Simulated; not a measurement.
# HCl: what the fields show

Input file:

```
crystal:
  lattice:
    - [0.0, 2.675, 2.855]
    - [2.515, 0.0, 2.855]
    - [2.515, 2.675, 0.0]
  atoms:
    - { symbol: Cl, position: [0.5, 0.5, 0.5] }
    - { symbol: H, position: [0.0, 0.0, 0.0] }
hamiltonian:
  xc: r2scan
  pseudopotentials: { kind: paw }
kpoints:
  mp_grid: { grid: [9, 9, 9] }
scf:
  occupations: { method: fermi_dirac, width: 0.05 }
output:
  forces: true
  stress: true
  eigenvalues: true
  write_density: true
  write_potential: true
  elf: true
  volumetric_format: npy
relax:
  f_tol: 0.01
  max_steps: 40
  cell: { stress_tol: 0.05, p_target: 20.0 }
```

Launched as:

```sh
dft run input.yaml --threads 2 --pin off --max-ram 5632MiB --backend cpu --events-out ev --progress --plain --runs-dir out
```

Below, planes, directions and counts refer to the conventional cell (a = 3.82 Å, b = 3.82 Å, c = 2.98 Å, α = 90.00°, β = 90.00°, γ = 90.00°).

The fields are those of the run's last geometry, not of the input's.

Space group I4/mmm (the run itself found Fmmm); computed pressure about 20 GPa in this cell.

Level of theory: Kohn-Sham DFT of a periodic cell, r2SCAN, built-in PAW.

The density is the valence pseudo-density of a PAW calculation; it isn't the true density close to the nuclei.

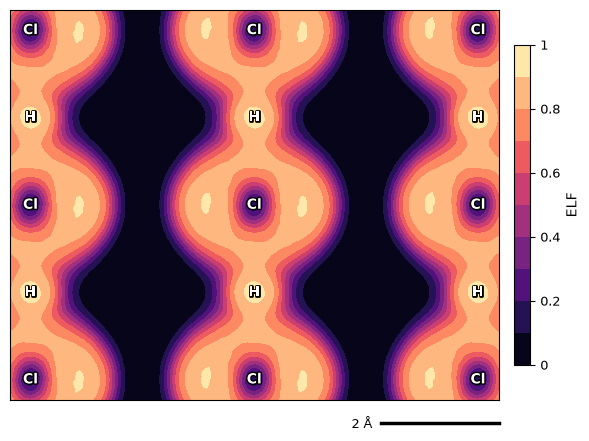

Figure 1. Electron localisation function on the (100) plane of the conventional cell.

What do the fields say about this system?

The section cuts through Cl and H sites.
Cl–H (1.49 Å): the ELF climbs to about 0.90 towards the hydrogen, as it does in any bond to H.
The ELF also peaks beside Cl, away from the bonds: lone-pair regions.

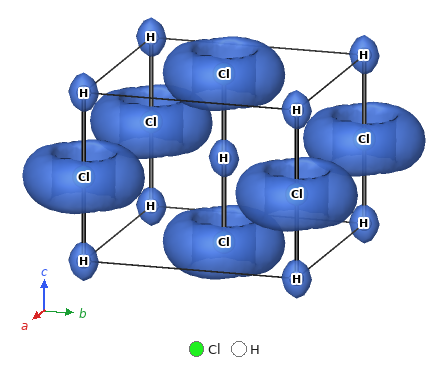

Figure 2. Isosurface of the electron localisation function at 0.85 (blue), seen slightly off an axis. Core shells and regions of very low density are left out. Sticks mark near contacts.

Describe the localisation domains.

The surface consists of two regions around hydrogen nuclei and two regions wrapped around Cl (the valence shell of each), counted in one cell of 4 atoms. Regions shared between cells count once.

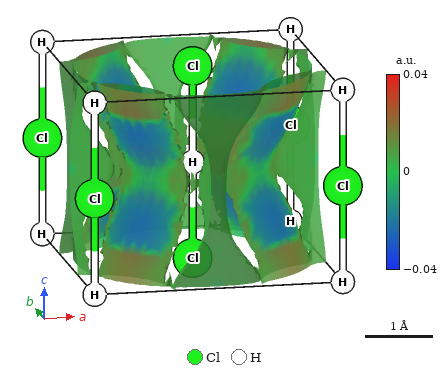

Figure 3. Non-covalent interaction (NCI) plot: the surface where the reduced density gradient is 0.6, for densities under 0.05 a.u., coloured by sign(λ₂)ρ; seen slightly off an axis.

Identify the weak interactions.

Extended surface: van der Waals contact with attractive (blue) spots.

Does the calculation make it a metal, or give it a gap?

It is gapped, with a Kohn–Sham gap of 0.54 eV on the k-point mesh, an upper bound to the gap of this method.

The r2SCAN cell relaxation behind this (2 atoms in its input) took 53 s (wall time) on 2 threads of Arm Neoverse V1, with a peak memory of 0.46 GiB. The host was shared, and the program was a development build.
